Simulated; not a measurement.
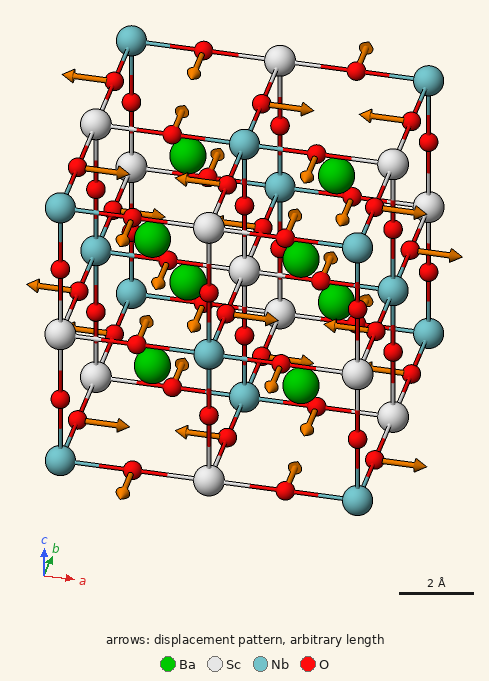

Lattice vibrations of a crystal of Ba2ScNbO6, space group Fm-3m (No. 225), at the zone centre. The optical levels lie at 88 (×3), 105 (×3), 114 (×3), 189 (×3), 223 (×3), 335 (×3), 384 (×3), 472 (×2), 481 (×3), 762 cm⁻¹. One mode is drawn. The orange arrows give the relative displacements of the atoms. Style: ball-and-stick. Shown: the conventional cell (4 times the calculation's cell), from a free direction. Lengths and directions refer to the drawn axes. Only the shorter bonds are drawn.

All numbers below come from DFT PBE, scalar-relativistic, plane waves, PAW. Set-up: plane-wave cutoff 420 eV; k-point mesh 6 × 6 × 6; occupations gaussian; smearing width 0.05 eV; no spin polarisation.

Frequencies are those without the non-analytic (LO–TO) term.

To which level does it belong?

Answer. The level at 88 cm⁻¹. This is the T₁g mode (triply degenerate; one member of the set is drawn), the lowest optical level, silent by symmetry (neither infrared- nor Raman-active). The Ba and Sc and Nb atoms stay at rest; atoms of one kind move against one another, with no net shift of their sublattice.

Cost: the PBE phonon run behind this took 93 s (wall time) on 2 threads of Arm Neoverse V1, with a peak memory of 0.69 GiB. The command was `dft run input.yaml --threads 2 --pin off --max-ram 5120MiB --backend cpu --events-out ev --progress --plain --runs-dir out`. The host was shared with other jobs. The program was a development build.
